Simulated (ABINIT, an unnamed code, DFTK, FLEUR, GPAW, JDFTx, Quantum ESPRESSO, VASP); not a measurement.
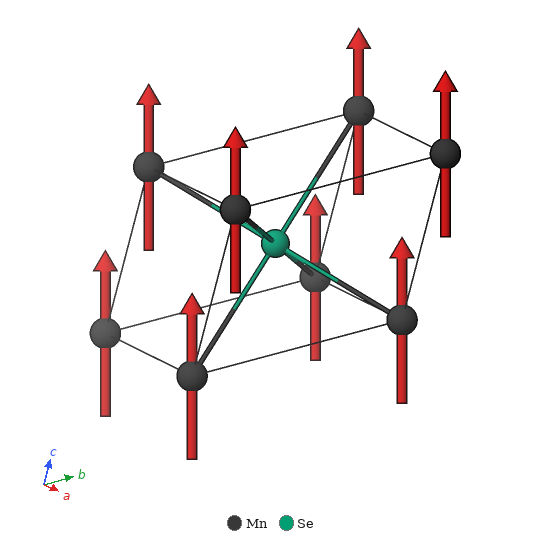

MnSe, rock salt (NaCl type), space group Fm-3m (No. 225), a = 5.469 Å, b = 5.469 Å, c = 5.469 Å, α = 90.00°, β = 90.00°, γ = 90.00°. The run's cell of 2 atoms, with the site moments from JDFTx (PseudoDojo 0.5 standard) as arrows (above 0.25 μB; red up, blue down). The cell is a structure listed in the Materials Project.

One fixed geometry in eight programs or potential sets. Alike in all runs: functional PBE; k mesh 8 × 8 × 8 on the run's cell of 2 atoms; occupations fermi-dirac, width 0.05 eV; collinear spin, ferromagnetic start; no spin-orbit coupling. All runs are metallic. A dash marks a pressure that wasn't computed or isn't reliable.

| program | pressure (GPa) | net moment (μB per cell of 2) |
| --- | --- | --- |
| JDFTx (PseudoDojo 0.5 standard) | -1.8 | 4.76 |
| ABINIT (JTH PAW PBE v2.0) | ? | ? |
| VASP (PBE potentials, release 64 Se, Mn_pv) | -2.5 | 4.71 |
| GPAW (PAW data 1.2.1) | -2.6 | 4.69 |
| Quantum ESPRESSO (SSSP 1.3 efficiency) | -2.4 | 4.72 |
| unnamed-code LAPW (all-electron) | -2.5 | 4.71 |
| FLEUR (all-electron) | - | 4.71 |
| DFTK (PseudoDojo 0.4.1 standard) | -1.8 | 4.76 |

**What does ABINIT (JTH PAW PBE v2.0) give?**

A pressure of -2.4 GPa and a moment of 4.71 μB. The other rows span -2.6 to -1.8 GPa and 4.69 to 4.76 μB.

Plane-wave pressures hold the error of each finite cutoff. Each run keeps the magnetic state that it reached from a ferromagnetic start.

Caveat: semilocal functionals without U can turn such compounds, often antiferromagnetic insulators, into metals; only a ferromagnetic start was run, and an antiferromagnetic order may lie lower in energy; a cell with one magnetic atom can't hold antiferromagnetic order, which such compounds often take.

Time and hardware:

- JDFTx: on 1 thread of an Arm Neoverse V1, started by `jdftx -c 1 -i MnSe.in -o MnSe.out`.
- ABINIT: on 1 thread of an Intel Xeon Platinum 8259CL (Skylake/Cascade Lake), started by `abinit run.abi > log 2>&1`.
- VASP: on 1 core of an Intel Xeon Platinum 8488C (Sapphire Rapids), started by `mpirun -np 1 vasp_std > vasp.out`.
- GPAW: on 1 thread of an Arm Neoverse V1, started by `OMP_NUM_THREADS=1 python run.py`.
- Quantum ESPRESSO: on 1 thread of an Arm Neoverse V2, started by `OMP_NUM_THREADS=1 pw.x -in pw.in > pw.out`.
- unnamed code: 8.3 s of wall time on 2 threads of an Arm Neoverse V2, started by `dft run input.yaml --threads 2 --pin off --max-ram 6144MiB --backend cpu --events-out ev --progress --plain --runs-dir out`.
- FLEUR: on 1 thread of an Arm Neoverse V1, started by `inpgen -f crystal.txt -profile fastHighL; fleur_MPI`.
- DFTK: on 1 thread of an Intel Xeon Platinum 8259CL (Skylake/Cascade Lake), started by `julia --threads=1 run.jl`.

Each time is that of a single run on a host shared with other jobs, which can slow it. A run may also have computed things that aren't shown. The unnamed code was a development build. Quantum ESPRESSO was version 7.5.
